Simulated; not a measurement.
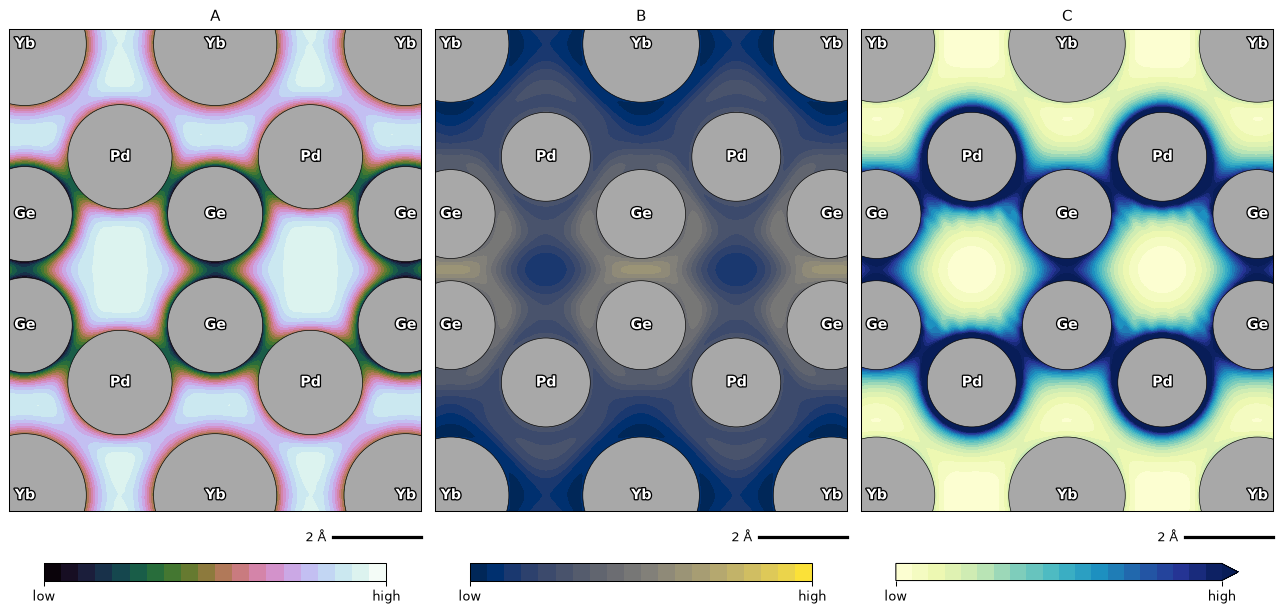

YbGe2Pd2: 3 fields on the (010) plane of the conventional cell, with unlabelled colour scales. Grey discs cover the atomic cores.

Space group I4/mmm; Hubbard U of 1.7 eV on Pd d and 6.13 eV on Yb f only; the program warned that a starting moment wasn't kept.

All numbers below come from DFT, PAW plane waves, PBE+U, spin-orbit.

Question: Match the panels to the quantities (electron localisation function, electrostatic potential energy of an electron and valence pseudo-density).

Answer: Panel A: electrostatic potential energy of an electron (low next to the atoms, rising into the space between them). Panel B: electron localisation function. Panel C: valence pseudo-density. From the grid: Ge–Ge (2.53 Å): ρ is about 0.41 e/Å³ halfway; the ELF peaks at about 0.65 between the atoms. Ge–Pd (2.53 Å): ρ at the midpoint is about 0.42 e/Å³; the ELF is about 0.30 at the midpoint: no localised pair shows between them.

The run behind this (5 atoms in its input) took 10 min of wall time on 2 threads of Arm Neoverse V2, with a peak memory of 1.6 GiB. The host was shared, so the time is rough. The program was a development build.
